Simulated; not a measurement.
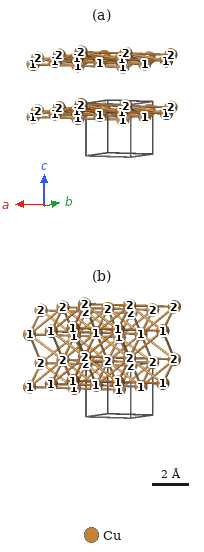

The structure of a crystal of Cu (set up in P-1) before (top) and after (bottom) a relaxation, at one scale.

A ball-and-stick model of the cell of the calculation, repeated 3 × 3 × 2 with one cell outlined, seen from a free direction.

Theory: DFT PBE, scalar-relativistic, plane waves, PAW. Set-up: plane-wave cutoff 420 eV; k-point mesh 12 × 12 × 12; occupations gaussian; smearing width 0.15 eV; no spin polarisation; atoms relaxed in a fixed cell; force threshold 0.01 eV/Å; at most 80 steps.

Summarise the run.

Answer. The largest moves, 0.60 Å, are those of Cu1 and Cu2. Cu1 goes roughly along [2 1 −3]. The lattice vectors keep their values. Among the contacts that change: Cu1–Cu2 3.604 → 2.501 Å, Cu1–Cu2 (another image) 1.551 → 2.502 Å, Cu1–Cu2 (another image) 3.402 → 2.501 Å, Cu1–Cu2 (another image) 3.156 → 2.502 Å. New near contacts form: Cu1–Cu2 (3.16 → 2.50 Å), Cu1–Cu2 (3.40 → 2.50 Å), Cu1–Cu2 (3.60 → 2.50 Å). Among the angles between lasting bonds that change: Cu2–Cu1–Cu2 150.4° → 107.7°, Cu2–Cu1–Cu2 114.1° → 72.3°, Cu2–Cu1–Cu2 140.8° → 107.7°. The space group (tolerance 0.01 Å) goes from P-1 (No. 2) to I4/mmm (No. 139). After 4 accepted moves (5 points after the start) the energy has fallen by 8.827 eV per cell of the calculation. Largest force component: 20 eV/Å at the start, 0.0052 eV/Å at the end. 1 step only repeated the SCF at the same geometry.

Time and hardware: the PBE relaxation behind this (2 atoms in its input) needed 2.4 min of wall time on one thread of Arm Neoverse V2, with a peak memory of 0.63 GiB. Command: `dft run input.yaml --threads 1 --pin off --max-ram 2560MiB --backend cpu --events-out ev --progress --plain --runs-dir out`. The host was shared with other jobs. The program was a development build.
